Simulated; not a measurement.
# V (P-1): convergence with k mesh

Aim: find how far k mesh must go before the results for V settle, at PBEsol. This setting moves, with any that are tied to it; all else stays.

All numbers are computed with an electronic-structure code; they aren't measurements. Logs are shortened: lines on timing, memory, paths and dates and some standing lists are left out, and cuts for length are marked.

## 1. The cell of the first run

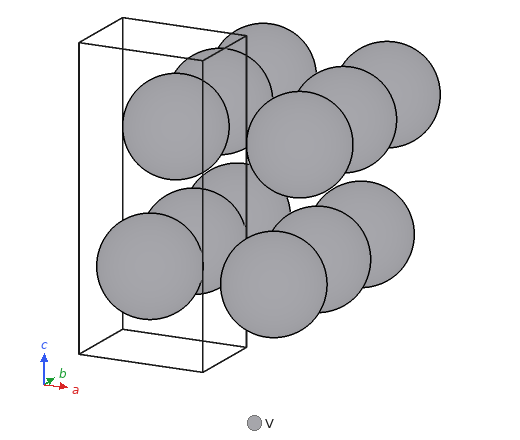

The structure, seen slightly off an axis (vanadium grey).

This isn't the form of V at room conditions, which is bcc.

The cell isn't the ideal one: atoms moved at random, drawn with an rms of 0.05 Å.

## 2. With k mesh 4 × 4 × 2

Contents of input.yaml:

```yaml
crystal:
  lattice:
    - [2.6042941027, 0.0, 0.0]
    - [-1.3021470513, 2.2553848518, 0.0]
    - [0.0, 0.0, 4.723336]
  atoms:
    - { symbol: V, position: [0.33739, 0.668062, 0.248282], spin: 2.0 }
    - { symbol: V, position: [0.664085, 0.335285, 0.742318], spin: 2.0 }
hamiltonian:
  xc: pbesol
  pseudopotentials: { kind: paw }
magnetization:
  spin_polarized: true
kpoints:
  mp_grid: { grid: [4, 4, 2] }
scf:
  occupations: { method: cold, width: 0.05 }
output:
  forces: true
  stress: true
  eigenvalues: true
```

Potentials or basis: built-in PAW.

Launch:

```bash
$ dft run input.yaml --threads 2 --pin off --max-ram 5632MiB --backend cpu --events-out ev --progress --plain --runs-dir out
```

It took 1.4 s on 2 threads of Arm Neoverse V2, shared host; peak memory 0.28 GiB.

What came out:

- Free energy: -5769.9762 eV
- Pressure: -5.1 GPa
- Largest force: 0.269 eV/Å
- Band gap on the k mesh: none (metal or under the smearing width)
- Net moment: 0.46 μB per cell
- Absolute moment: 0.46 μB per cell
- Site moments: V +0.17 μB

## 3. With k mesh 6 × 6 × 3

input.yaml, as its differences from that of step 2:

```diff
@@ -14,3 +14,3 @@
 kpoints:
-  mp_grid: { grid: [4, 4, 2] }
+  mp_grid: { grid: [6, 6, 3] }
 scf:
```

Potentials or basis: built-in PAW.

Launch:

```bash
$ dft run input.yaml --threads 2 --pin off --max-ram 5632MiB --backend cpu --events-out ev --progress --plain --runs-dir out
```

Run time: 2.8 s. Hardware: 2 threads of Arm Neoverse V2, shared host; peak memory 0.33 GiB.

Results:

```
Free energy            : -5770.0184 eV
Pressure               : -7.9 GPa
Largest force          : 0.267 eV/Å
Band gap on the k mesh : none (metal or under the smearing width)
Net moment             : 0.00 μB per cell
Absolute moment        : 0.00 μB per cell
```

## 4. With k mesh 7 × 7 × 3

input.yaml, as its differences from that of step 3:

```diff
@@ -14,3 +14,3 @@
 kpoints:
-  mp_grid: { grid: [6, 6, 3] }
+  mp_grid: { grid: [7, 7, 3] }
 scf:
```

Launch:

```bash
$ dft run input.yaml --threads 2 --pin off --max-ram 5632MiB --backend cpu --events-out ev --progress --plain --runs-dir out
```

It took 7.4 s on 2 threads of Arm Neoverse V2, shared host; peak memory 0.35 GiB.

Results:

```yaml
Free_energy: -5769.9997 eV
Pressure: -6.6 GPa
Largest_force: 0.240 eV/Å
Band_gap_on_the_k_mesh: none (metal or under the smearing width)
Net_moment: -0.17 μB per cell
Absolute_moment: 0.17 μB per cell
Site_moments: V -0.07 μB
```

## 5. With k mesh 8 × 8 × 4

input.yaml, as its differences from that of step 4:

```diff
@@ -14,3 +14,3 @@
 kpoints:
-  mp_grid: { grid: [7, 7, 3] }
+  mp_grid: { grid: [8, 8, 4] }
 scf:
```

Launch:

```bash
$ dft run input.yaml --threads 2 --pin off --max-ram 5632MiB --backend cpu --events-out ev --progress --plain --runs-dir out
```

It took 8.2 s on 2 threads of Arm Neoverse V2, shared host; peak memory 0.39 GiB.

What came out:

```yaml
Free_energy: -5770.0252 eV
Pressure: -6.7 GPa
Largest_force: 0.262 eV/Å
Band_gap_on_the_k_mesh: none (metal or under the smearing width)
Net_moment: 0.21 μB per cell
Absolute_moment: 0.21 μB per cell
Site_moments: V +0.09 μB
```

## 6. With k mesh 10 × 10 × 5

input.yaml, as its differences from that of step 5:

```diff
@@ -14,3 +14,3 @@
 kpoints:
-  mp_grid: { grid: [8, 8, 4] }
+  mp_grid: { grid: [10, 10, 5] }
 scf:
```

Potentials or basis: built-in PAW.

Launch:

```bash
$ dft run input.yaml --threads 2 --pin off --max-ram 5632MiB --backend cpu --events-out ev --progress --plain --runs-dir out
```

Wall time 12 s (2 threads of Arm Neoverse V2, shared host); peak memory 0.48 GiB.

Results (log left out):

```yaml
Free_energy: -5770.0091 eV
Pressure: -7.1 GPa
Largest_force: 0.269 eV/Å
Band_gap_on_the_k_mesh: none (metal or under the smearing width)
Net_moment: 0.00 μB per cell
Absolute_moment: 0.00 μB per cell
```

## 7. With k mesh 13 × 13 × 7

input.yaml, as its differences from that of step 6:

```diff
@@ -14,3 +14,3 @@
 kpoints:
-  mp_grid: { grid: [10, 10, 5] }
+  mp_grid: { grid: [13, 13, 7] }
 scf:
```

Launch:

```bash
$ dft run input.yaml --threads 2 --pin off --max-ram 5632MiB --backend cpu --events-out ev --progress --plain --runs-dir out
```

Run time: 28 s. Hardware: 2 threads of Arm Neoverse V2, shared host; peak memory 0.72 GiB.

It converged, with:

| Property | Result |
| --- | --- |
| Free energy | -5770.0130 eV |
| Pressure | -7.1 GPa |
| Largest force | 0.255 eV/Å |
| Band gap on the k mesh | none (metal or under the smearing width) |
| Net moment | 0.00 μB per cell |
| Absolute moment | 0.00 μB per cell |

## 8. With k mesh 16 × 16 × 8

input.yaml, as its differences from that of step 7:

```diff
@@ -14,3 +14,3 @@
 kpoints:
-  mp_grid: { grid: [13, 13, 7] }
+  mp_grid: { grid: [16, 16, 8] }
 scf:
```

Launch:

```bash
$ dft run input.yaml --threads 2 --pin off --max-ram 5632MiB --backend cpu --events-out ev --progress --plain --runs-dir out
```

It took 47 s on 2 threads of Arm Neoverse V2, shared host; peak memory 1 GiB.

It converged, with:

```
Free energy            : -5770.0104 eV
Pressure               : -7.1 GPa
Largest force          : 0.258 eV/Å
Band gap on the k mesh : none (metal or under the smearing width)
Net moment             : 0.00 μB per cell
Absolute moment        : 0.00 μB per cell
```

## 9. With k mesh 19 × 19 × 9

input.yaml, as its differences from that of step 8:

```diff
@@ -14,3 +14,3 @@
 kpoints:
-  mp_grid: { grid: [16, 16, 8] }
+  mp_grid: { grid: [19, 19, 9] }
 scf:
```

Potentials or basis: built-in PAW.

Launch:

```bash
$ dft run input.yaml --threads 2 --pin off --max-ram 5632MiB --backend cpu --events-out ev --progress --plain --runs-dir out
```

The program printed:

```text
Warning: RAYON_NUM_THREADS=2 ignored (pool sized by the plan → 2); use --threads N
Engine: dft, aarch64-unknown-linux-gnu
Pseudopotentials: kind: paw
Pseudopotential: V, paw, valence charge 13, recommended cutoff 420 eV (normal), V.paw
Functional definition: PBEsol
  exchange = pbesol_x
  correlation = pbesol_c
Crystal: 2 atoms, lattice volume = 27.743 Å³
Basis set: ecut = 420 eV, 561 PW (Γ), exchange–correlation on 36×36×64 points (8 copies of the dense FFT grid, shifted against one another)
Bands: 19, of which v1, the nominal top of the filled ones, is band 13 counted from 1 (12 counted from 0)
Symmetry: 2 space group operations
Space group: P-1 (ITA 2), of the structure as read, at distance tolerance 3.0e-5 Å
Magnetic group: BNS 2.4 (UNI 4), of the structure as read, at distance tolerance 3.0e-5 Å
k-points: 1625 of 3249
Non-local potential: V, projectors of the file, l = 0: 3, l = 1: 2, l = 2: 3, l = 3: 1
PAW form: soft (Blöchl's): semilocal exchange-correlation on the pseudo side does not see the compensation charge
PAW frozen core: V, regenerated for the run's functional, and the local potential with it (the file was generated under x = pbe(κ = 0.804, μ = 0.2195149727645171), c = pbe(β = 0.06672455060314922))
PAW one-centre angular grid: V, 590 points (default); XC on 64 Gauss nodes
Initial density: superposition of atomic densities (chi_scale 0.1, normalization cell)
Starting moments: Σ|m| = 4 μB on 2 of 2 sites
Initial wavefunctions: pseudopotential atomic-orbital guess
Functional: x = pbesol(κ = 0.804, μ = 0.12345679012345678), c = pbesol(β = 0.046)
SCF iter   1: F=—  HF=-5771.620822 eV  |F-HF|=—  |Δ(HF+E_count)|=         —  Δρ=1.55e-1 (↑1.55e-1 ↓7.70e-2)  dr2=2.28e0  dr2_m=3.24e0  M=1.028 μB ∫|m|=1.029 μB  β_m=0.30  ethr=3.10e-3  ⟨swp⟩=3.6  Hψ=223721  notcnv=0
Mixer restart at iter 1: flushing history
preconditioner: auto → none  [metal: Δε(μ)=0.000 eV  Ē_g=4.791 eV  σ=0.050 eV  W_gap=0.01  n_scr=4 (ndim 8)  ℏωp=22.3 eV  f_vac=0.000  D(μ)=3.75/eV (n_scr^D=54)  sad-step TF]
[... 22 lines left out ...]
Absolute magnetization: 0.0000 μB (∫|ρ↑−ρ↓|, with the PAW one-centre terms)
Spin contamination: 0.0000 ħ² per cell (⟨S²⟩ above its minimum at these occupations)
Per-site moments (μB) at R_I (Å): [(1.5089383391931224e-6, 1.074271317330503), (1.5089383391446916e-6, 1.074271317330503)]
Free energy (F): -5770.011663 eV
Harris-Foulkes:  -5770.011663 eV  (|F-HF|=6.18e-11)
Internal energy: -5770.011600 eV  (E = F + TS)
E sigma→0 (E₀):  -5770.011642 eV
Entropy (-TS):   -0.000062 eV (-0.031 meV/atom)
Fermi energy:    16.182869 eV
Step filling:    the computed levels leave a gap of 0.0000 eV = 0.0 smearing widths at the electron count; against every level under it full and every level over it empty, smearing changes F+E_penalty+E_count by +0.022 meV and its σ→0 estimate by +0.042 meV
--- Per-component energies (eV) ---
  E_band       = -303.083931
  E_kinetic    = 671.501640
  E_local      = -1843.296999  (includes V_loc(G=0)·N_el)
  E_nonlocal   = -87.446266
  E_hartree    = 839.804208
  E_xc         = -258.376537
  E_vxc        = -328.945614  (∫ρ·V_xc dr)
  E_paw        = -2172.703873  (= ΣΔE_a)
  E_vpaw       = -394.505916  (= ΣTr[D̂ρ^β])
  E_aug_tail   = 0.000518  (compensation charges beyond the density's cutoff)
  E_ewald      = -2919.793649
  E_core_change = 0.299358  (= ΣΔE_core)
  E_smearing   = -0.000062  (= −TS)
  E_closure    = 0.000000  (closes the sum)
  Σ components = -5770.011663   (vs F -5770.011663, Δ=0.00e0)
--- Forces (eV/Å), atoms counted from 1 ---
  atom   1  V      0.02100344    -0.00082442    -0.24965808
  atom   2  V     -0.02100344     0.00082442     0.24965808
  max |Σ_I F_I| component: 0.00e0 eV/Å
--- Stress (GPa, compression-positive) ---
       -6.670460      -0.478951      -0.039316
       -0.478951      -6.732292      -0.000941
       -0.039316      -0.000941      -7.793641
  P = ⅓ Tr σ = -7.0655 GPa (-70.655 kbar)
--- Band table (eV; the first three rows and the last of 3250) ---
  k-point 0 ↑: bands = ["-47.5837", "-47.4743", "-21.7963", "-21.1509", "-21.0128", "-21.0125", "-20.9570", "-20.9519", "9.3135", "12.7309", "15.5936", "15.9519", "16.5025", "16.5152", "16.8158", "16.8313", "17.9856", "18.0318", "19.0376"]
  k-point 1 ↑: bands = ["-47.5805", "-47.4776", "-21.7775", "-21.1709", "-21.0110", "-21.0109", "-20.9587", "-20.9537", "9.4127", "12.6664", "15.5525", "15.8013", "16.4955", "16.5068", "16.7927", "16.8081", "18.0374", "18.0821", "19.0253"]
  k-point 2 ↑: bands = ["-47.5712", "-47.4871", "-21.7233", "-21.2281", "-21.0061", "-21.0058", "-20.9635", "-20.9589", "9.7036", "12.4405", "15.3980", "15.5315", "16.4846", "16.4919", "16.7313", "16.7461", "18.1772", "18.2170", "18.9829"]
  k-point 1624 ↓: bands = ["-47.3862", "-47.3485", "-21.8663", "-21.7808", "-21.4425", "-21.2407", "-21.2256", "-21.1382", "13.0753", "13.3488", "13.7986", "15.2562", "16.4143", "16.5935", "16.8557", "18.9919", "19.3778", "19.5934", "20.2779"]
```

It took 71 s on 2 threads of Arm Neoverse V2, shared host; peak memory 1.5 GiB.

What came out:

| Property | Result |
| --- | --- |
| Free energy | -5770.0117 eV |
| Pressure | -7.1 GPa |
| Largest force | 0.251 eV/Å |
| Band gap on the k mesh | none (metal or under the smearing width) |
| Net moment | 0.00 μB per cell |
| Absolute moment | 0.00 μB per cell |

## 10. Summary

```tsv
k mesh	energy less the tightest run, at zero smearing (meV/atom)	pressure (GPa)	largest force (eV/Å)	absolute moment (μB)	SCF cycles	CPU time (s)	peak memory (GiB)
4 × 4 × 2	17.73	-5.13	0.269	0.46	15	2.5	0.28
6 × 6 × 3	-3.23	-7.87	0.267	0.00	15	5.3	0.33
7 × 7 × 3	5.36	-6.55	0.240	0.17	33	14	0.35
8 × 8 × 4	-6.91	-6.70	0.262	0.21	22	16	0.39
10 × 10 × 5	1.25	-7.12	0.269	0.00	17	23	0.48
13 × 13 × 7	-0.80	-7.10	0.255	0.00	16	54	0.72
16 × 16 × 8	0.60	-7.08	0.258	0.00	16	92	1
19 × 19 × 9	0.00	-7.07	0.251	0.00	15	140	1.5
```

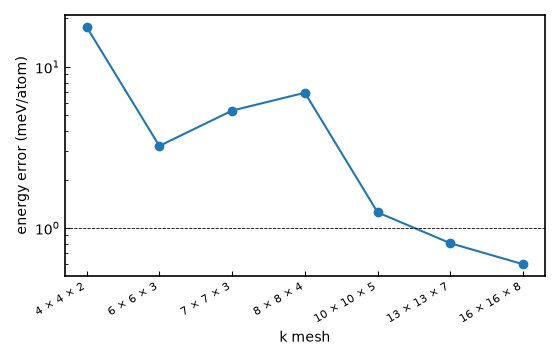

Size of the energy error against the tightest run, which is left out; errors under 0.01 meV/atom are drawn at 0.01, and the dashed line marks 1 meV/atom.

Against the tightest run, the energy stays within 1 meV/atom from 13 × 13 × 7 on; the pressure stays within 0.1 GPa from 10 × 10 × 5 on; the absolute moment stays within 0.02 μB from 10 × 10 × 5 on. Not settled before the last step: the largest force (to 0.005 eV/Å). Meshes of other sizes hit other points, so gaps and Fermi surfaces needn't settle smoothly. The tightest run that finished is the yardstick and may itself not be fully converged.

Caveats: the PAW data sets come from PBE, with cores solved anew for the run's functional, which leaves a small shift of forces and pressure; the starting moments weren't kept.
